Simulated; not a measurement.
System: TiClO (space group Pmmn).

Calculation: plane-wave DFT, no spin polarisation; energies at scaled volumes of the given cell, shape and fractions fixed, counted from the fit's minimum, third-order Birch-Murnaghan fit. All runs: no spin polarisation.

k mesh 8×7×4; occupations Fermi–Dirac; smearing width 0.05 eV.

Settings that differ: BLYP + D3(BJ): density cutoff 1680 eV, wave cutoff 420 eV, potentials built-in PAW; PBE: density cutoff 4960 eV, wave cutoff 1240 eV, potentials unnamed-code-NC-with-PseudoDojo-standard.

Describe the result: the energy against volume, with one curve for each functional. The cases: BLYP + D3(BJ); PBE.

The fitted equilibrium volumes, smallest first, are BLYP + D3(BJ) 17.225, PBE 17.490 Å³/atom. The fitted bulk moduli, smallest first, are PBE 104.2, BLYP + D3(BJ) 108.3 GPa.

BLYP + D3(BJ):
| volume (Å³/atom) | energy (meV/atom) |
| --- | --- |
| 16.12 | 27.15 |
| 16.46 | 12.48 |
| 16.80 | 3.68 |
| 17.14 | 0.13 |
| 17.49 | 1.31 |
| 17.83 | 6.76 |
| 18.17 | 16.04 |

PBE:
| volume (Å³/atom) | energy (meV/atom) |
| --- | --- |
| 16.12 | 40.53 |
| 16.46 | 22.00 |
| 16.80 | 9.46 |
| 17.14 | 2.30 |
| 17.49 | 0.00 |
| 17.83 | 2.08 |
| 18.17 | 8.10 |

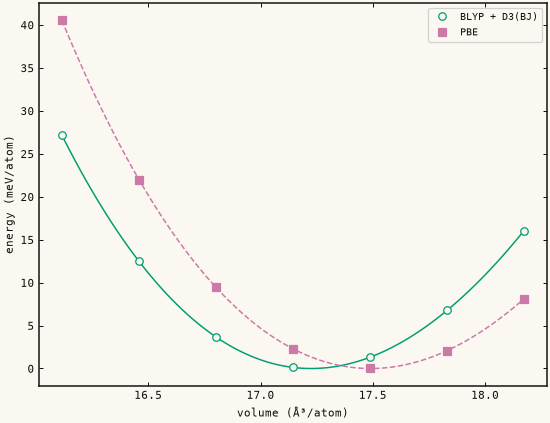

Note: the functional was run on potentials made for another functional (BLYP + D3(BJ)); the atomic fractions, and in a volume scan the shape, are frozen while scaling, which makes layered, chain and framework solids too stiff.

Wall time of the runs with 6 atoms in the input: BLYP+D3(BJ) single point (7 runs), 4.4 to 6.7 s each; PBE single point (7 runs), 25 to 35 s each; BLYP+D3(BJ) equation of state, 40 s; PBE equation of state, 3.3 min. They ran on 2 threads of Arm Neoverse V2. Each time covers all that its run computed. The hosts were shared with other jobs. The program was a development build.
